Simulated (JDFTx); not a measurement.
**Geometry relaxation of HfO$_{2}$ (part 1 of 2)**

The run: geometry relaxation of HfO$_{2}$ (Fm-3m, 3 atoms in the cell). Method and program: Kohn-Sham DFT of a periodic cell, PBEsol, PseudoDojo-SR-PBEsol-0.4.1-standard, no spin polarisation (JDFTx 1.7.0 (patched build)).

The structure derives from an entry of the Crystallography Open Database.

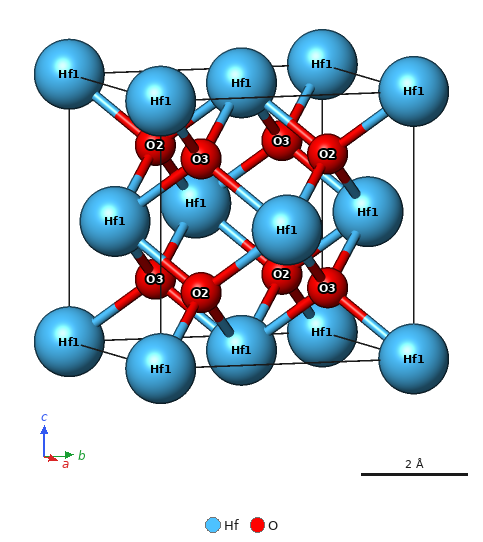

Fig. 1: The structure as given in the input (ball-and-stick view of the cell 4 times as large as that of the calculation, set on its symmetry axes, seen slightly off an axis; atoms are numbered from 1 in the order of the input). An atom can appear more than once, as a periodic image.

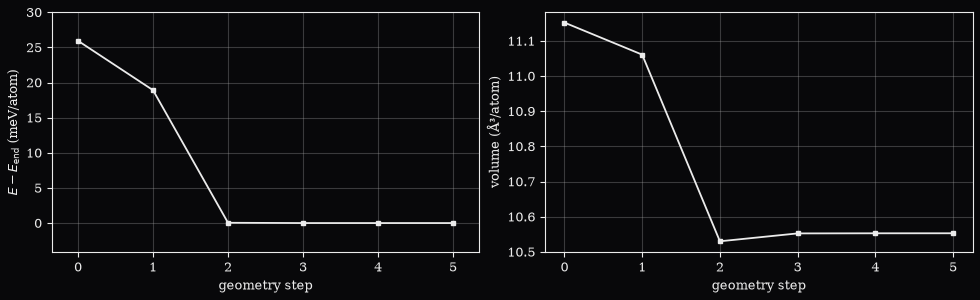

Fig. 2: Progress of the relaxation, step by step (steps are counted from 0).

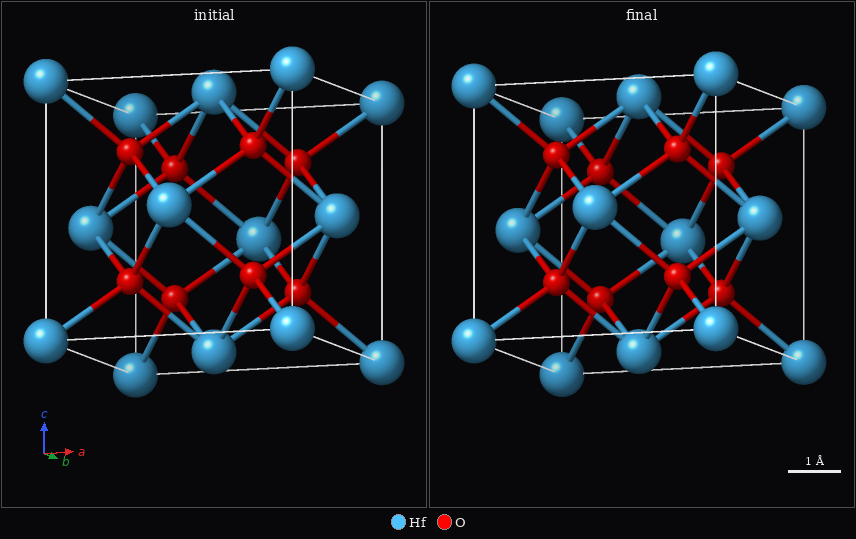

Fig. 3: Before (left) and after (right) the relaxation, at one scale (ball-and-stick view of the cell 4 times as large as that of the calculation, set on its symmetry axes, seen at an oblique angle). No atom moves by more than 0.005 Å relative to the cell. The drawn cell changes as follows: a = b = c 5.115 → 5.022 Å (−1.8 %); the volume changes by −5.4 %. Among the contacts that change: Hf1–O2 2.215 → 2.174 Å. The space group stays Fm-3m (No. 225). Over 5 geometry steps the energy falls by 25.9 meV per atom. All forces vanish by symmetry, so only the cell relaxes. (Atoms are counted from 1 in the order of the input.)

The input and output of the run follow.

**Input**
```
lattice Face-Centered Cubic 9.6659491275
coords-type Lattice
ion Hf     0.0000000000     0.0000000000     0.0000000000 1
ion O      0.7500000000     0.7500000000     0.7500000000 1
ion O      0.2500000000     0.2500000000     0.2500000000 1

ion-species pseudo/Hf.upf
ion-species pseudo/O.upf
elec-cutoff 42 336
elec-ex-corr gga-PBEsol
kpoint-folding 9 9 9
elec-smearing Fermi 0.0018374661
elec-n-bands 18
electronic-SCF nIterations 100 energyDiffThreshold 1e-09
electronic-minimize nIterations 30 energyDiffThreshold 1e-7
forces-output-coords Cartesian
lattice-minimize nIterations 40 energyDiffThreshold 1e-6

dump-name run.$VAR
dump End Ecomponents EigStats BandEigs Kpoints Forces Stress
```

Command:
```bash
jdftx -c 1 -i HfO2.in -o HfO2.out
```

**What the program printed**
```
*************** JDFTx 1.7.0 (patched build) ***************

Input parsed successfully to the following command list (including defaults):
[... the input with its defaults ...]

---------- Setting up symmetries ----------

Found 48 point-group symmetries of the bravais lattice
Found 48 space-group symmetries with basis
Applied RMS atom displacement 0 bohrs to make symmetries exact.

---------- Initializing the Grid ----------
R =
[            0      4.83297      4.83297  ]
[      4.83297            0      4.83297  ]
[      4.83297      4.83297            0  ]
unit cell volume = 225.774
G =
[  -0.650033   0.650033   0.650033  ]
[   0.650033  -0.650033   0.650033  ]
[   0.650033   0.650033  -0.650033  ]
Minimum fftbox size, Smin = [  60  60  60  ]
Chosen fftbox size, S = [  60  60  60  ]

---------- Initializing tighter grid for wavefunction operations ----------
R =
[            0      4.83297      4.83297  ]
[      4.83297            0      4.83297  ]
[      4.83297      4.83297            0  ]
unit cell volume = 225.774
G =
[  -0.650033   0.650033   0.650033  ]
[   0.650033  -0.650033   0.650033  ]
[   0.650033   0.650033  -0.650033  ]
Minimum fftbox size, Smin = [  40  40  40  ]
Chosen fftbox size, S = [  40  40  40  ]

---------- Exchange Correlation functional ----------
Initalized PBEsol GGA exchange.
Initalized PBEsol GGA correlation.

---------- Setting up pseudopotentials ----------
Width of ionic core gaussian charges (only for fluid interactions / plotting) set to 0

Reading pseudopotential file 'pseudo/Hf.upf':
  'Hf' pseudopotential, 'PBESOL' functional
  Generated using ONCVPSP code by D. R. Hamann
  12 valence electrons, 4 orbitals, 8 projectors, 1001 radial grid points, with lMax = 3
    5S    l: 0   occupation:  2.0   eigenvalue: -2.463722
    5P    l: 1   occupation:  6.0   eigenvalue: -1.307898
    5D    l: 2   occupation:  2.0   eigenvalue: -0.099752
    6S    l: 0   occupation:  2.0   eigenvalue: -0.188562
  Core radius for overlap checks: 2.38 bohrs.

Reading pseudopotential file 'pseudo/O.upf':
  'O' pseudopotential, 'PBESOL' functional
  Generated using ONCVPSP code by D. R. Hamann
  6 valence electrons, 2 orbitals, 5 projectors, 936 radial grid points, with lMax = 2
    2S    l: 0   occupation:  2.0   eigenvalue: -0.874950
    2P    l: 1   occupation:  4.0   eigenvalue: -0.329796
  Core radius for overlap checks: 1.39 bohrs.

Initialized 2 species with 3 total atoms.

Folded 1 k-points by 9x9x9 to 729 k-points.

---------- Setting up k-points, bands, fillings ----------
Reduced to 35 k-points under symmetry.
Computing the number of bands and number of electrons
Calculating initial fillings.
nElectrons:  24.000000   nBands: 18   nStates: 35

----- Setting up reduced wavefunction bases (one per k-point) -----
average nbasis = 2936.333 , ideal nbasis = 2935.225

---------- Setting up ewald sum ----------
Optimum gaussian width for ewald sums = 2.051618 bohr.
Real space sum over 1331 unit cells with max indices [  5  5  5  ]
Reciprocal space sum over 3375 terms with max indices [  7  7  7  ]

---------- Allocating electronic variables ----------
Initializing wave functions:  linear combination of atomic orbitals
Hf pseudo-atom occupations:   s ( 2 2 )  p ( 6 )  d ( 2 )
O pseudo-atom occupations:   s ( 2 )  p ( 4 )
	FillingsUpdate:  mu: +0.612814331  nElectrons: 24.000000
LCAOMinimize: Iter:   0  F: -81.9306999165071375  |grad|_K:  9.539e-03  alpha:  1.000e+00
	FillingsUpdate:  mu: +0.585074538  nElectrons: 24.000000
LCAOMinimize: Iter:   1  F: -82.0627024463928478  |grad|_K:  7.571e-03  alpha:  1.219e-01  linmin: -2.921e-01  cgtest:  9.146e-01
LCAOMinimize: Encountered beta<0, resetting CG.
[... 14 lines of inner loops ...]
LCAOMinimize: Iter:   6  F: -82.2248611432951861  |grad|_K:  1.039e-06  alpha:  4.591e-01  linmin: -2.293e-05  cgtest:  6.648e-03
	FillingsUpdate:  mu: +0.526279936  nElectrons: 24.000000
LCAOMinimize: Iter:   7  F: -82.2248611480349325  |grad|_K:  5.156e-08  alpha:  6.944e-01  linmin:  6.622e-04  cgtest: -2.482e-02
LCAOMinimize: Converged (|Delta F|<1.000000e-06 for 2 iters).

--------- Lattice Minimization ---------

-------- Electronic minimization -----------
Will mix electronic density at each iteration.
	FillingsUpdate:  mu: +0.526279936  nElectrons: 24.000000
	FillingsUpdate:  mu: +0.514870904  nElectrons: 24.000000
SCF: Cycle:  0   F: -82.302084383501409   dF: -7.722e-02   |Residual|: 1.926e-01   |deigs|: 1.525e-02
	FillingsUpdate:  mu: +0.474737510  nElectrons: 24.000000
SCF: Cycle:  1   F: -82.328314895522169   dF: -2.623e-02   |Residual|: 3.573e-02   |deigs|: 2.240e-02
	FillingsUpdate:  mu: +0.481432799  nElectrons: 24.000000
SCF: Cycle:  2   F: -82.329766358218734   dF: -1.451e-03   |Residual|: 1.867e-02   |deigs|: 5.466e-03
	FillingsUpdate:  mu: +0.481858776  nElectrons: 24.000000
SCF: Cycle:  3   F: -82.329809917273934   dF: -4.356e-05   |Residual|: 3.062e-03   |deigs|: 2.278e-03
	FillingsUpdate:  mu: +0.481354549  nElectrons: 24.000000
SCF: Cycle:  4   F: -82.329811465473071   dF: -1.548e-06   |Residual|: 2.027e-03   |deigs|: 8.419e-04
	FillingsUpdate:  mu: +0.481877691  nElectrons: 24.000000
SCF: Cycle:  5   F: -82.329815243893592   dF: -3.778e-06   |Residual|: 3.261e-04   |deigs|: 4.995e-04
	FillingsUpdate:  mu: +0.481857491  nElectrons: 24.000000
SCF: Cycle:  6   F: -82.329815336543930   dF: -9.265e-08   |Residual|: 1.488e-04   |deigs|: 1.984e-04
	FillingsUpdate:  mu: +0.481839607  nElectrons: 24.000000
SCF: Cycle:  7   F: -82.329815358238051   dF: -2.169e-08   |Residual|: 5.688e-05   |deigs|: 1.295e-04
	FillingsUpdate:  mu: +0.481831991  nElectrons: 24.000000
SCF: Cycle:  8   F: -82.329815362428249   dF: -4.190e-09   |Residual|: 1.612e-05   |deigs|: 1.372e-04
	FillingsUpdate:  mu: +0.481828313  nElectrons: 24.000000
SCF: Cycle:  9   F: -82.329815362986125   dF: -5.579e-10   |Residual|: 8.185e-06   |deigs|: 1.377e-04
	FillingsUpdate:  mu: +0.481830409  nElectrons: 24.000000
SCF: Cycle: 10   F: -82.329815363178056   dF: -1.919e-10   |Residual|: 5.818e-06   |deigs|: 1.216e-04
SCF: Converged (|Delta E|<1.000000e-09 for 2 iters).

Setting wave functions to eigenvectors of Hamiltonian
# Lattice vectors:
R =
[            0      4.83297      4.83297  ]
[      4.83297            0      4.83297  ]
[      4.83297      4.83297            0  ]
unit cell volume = 225.774

# Strain tensor in Cartesian coordinates:
[            0            0            0  ]
[            0            0            0  ]
[            0            0            0  ]

# Stress tensor in Cartesian coordinates [Eh/a0^3]:
[  0.000449077            0            0  ]
[            0  0.000449077            0  ]
[            0            0  0.000449077  ]

# Ionic positions in lattice coordinates:
ion Hf   0.000000000000000   0.000000000000000   0.000000000000000 1
ion O   0.750000000000000   0.750000000000000   0.750000000000000 1
ion O   0.250000000000000   0.250000000000000   0.250000000000000 1

# Forces in Cartesian coordinates:
force Hf  -0.000000000000000   0.000000000000000  -0.000000000000000 1
force O   0.000000000000000   0.000000000000000  -0.000000000000000 1
force O  -0.000000000000000  -0.000000000000000   0.000000000000000 1

# Energy components:
   Eewald =      -67.2333631152593227
       EH =       13.9523309633152337
     Eloc =      -47.7350497142587713
      Enl =       -2.5848041324098241
      Exc =      -22.4496892321829868
 Exc_core =        7.2475386060848912
       KE =       36.4732212615327285
-------------------------------------
     Etot =      -82.3298153631780565
       TS =        0.0000000000000021
-------------------------------------
        F =      -82.3298153631780565

LatticeMinimize: Iter:   0  F: -82.329815363178056  |grad|_K:  2.884e-02

#--- Lowdin population analysis ---
# oxidation-state Hf +1.431
# oxidation-state O -0.668 -0.668

-------- Electronic minimization -----------
Will mix electronic density at each iteration.
	FillingsUpdate:  mu: +0.481830409  nElectrons: 24.000000
	FillingsUpdate:  mu: +0.485954782  nElectrons: 24.000000
SCF: Cycle:  0   F: -82.330574475390435   dF: -2.026e-05   |Residual|: 3.721e-03   |deigs|: 2.593e-04
	FillingsUpdate:  mu: +0.486849662  nElectrons: 24.000000
SCF: Cycle:  1   F: -82.330589570304596   dF: -1.509e-05   |Residual|: 6.217e-04   |deigs|: 5.722e-04
	FillingsUpdate:  mu: +0.486745354  nElectrons: 24.000000
SCF: Cycle:  2   F: -82.330589918893509   dF: -3.486e-07   |Residual|: 2.340e-04   |deigs|: 9.774e-05
	FillingsUpdate:  mu: +0.486711364  nElectrons: 24.000000
SCF: Cycle:  3   F: -82.330589943945341   dF: -2.505e-08   |Residual|: 2.990e-05   |deigs|: 3.628e-05
	FillingsUpdate:  mu: +0.486715019  nElectrons: 24.000000
SCF: Cycle:  4   F: -82.330589947475758   dF: -3.530e-09   |Residual|: 1.129e-05   |deigs|: 2.198e-05
	FillingsUpdate:  mu: +0.486714044  nElectrons: 24.000000
SCF: Cycle:  5   F: -82.330589948204604   dF: -7.288e-10   |Residual|: 7.608e-06   |deigs|: 1.800e-05
	FillingsUpdate:  mu: +0.486712184  nElectrons: 24.000000
SCF: Cycle:  6   F: -82.330589948431680   dF: -2.271e-10   |Residual|: 1.723e-06   |deigs|: 1.640e-05
SCF: Converged (|Delta E|<1.000000e-09 for 2 iters).

Setting wave functions to eigenvectors of Hamiltonian
# Lattice vectors:
R =
[            0      4.81976      4.81976  ]
[      4.81976            0      4.81976  ]
[      4.81976      4.81976            0  ]
unit cell volume = 223.927

# Strain tensor in Cartesian coordinates:
[   -0.0027345            0            0  ]
[            0   -0.0027345            0  ]
[            0            0   -0.0027345  ]

# Stress tensor in Cartesian coordinates [Eh/a0^3]:
[   0.00038907            0            0  ]
[            0   0.00038907            0  ]
[            0            0   0.00038907  ]

# Ionic positions in lattice coordinates:
ion Hf   0.000000000000000   0.000000000000000  -0.000000000000000 1
ion O   0.750000000000000   0.750000000000000   0.750000000000000 1
ion O   0.250000000000000   0.250000000000000   0.250000000000000 1

# Forces in Cartesian coordinates:
force Hf  -0.000000000000000  -0.000000000000000   0.000000000000000 1
force O  -0.000000000000000   0.000000000000000  -0.000000000000000 1
force O  -0.000000000000000   0.000000000000000  -0.000000000000000 1

# Energy components:
   Eewald =      -67.4177169868507491
       EH =       13.8866444122230970
     Eloc =      -47.5054417586561328
      Enl =       -2.5909997763851980
      Exc =      -22.4601483182478425
 Exc_core =        7.2475386069939098
       KE =       36.5095338724912324
-------------------------------------
     Etot =      -82.3305899484316797
       TS =        0.0000000000000021
-------------------------------------
        F =      -82.3305899484316797

LatticeMinimize: Iter:   1  F: -82.330589948431680  |grad|_K:  2.478e-02  alpha:  1.000e+00  linmin: -1.000e+00

#--- Lowdin population analysis ---
# oxidation-state Hf +1.425
# oxidation-state O -0.666 -0.666
```
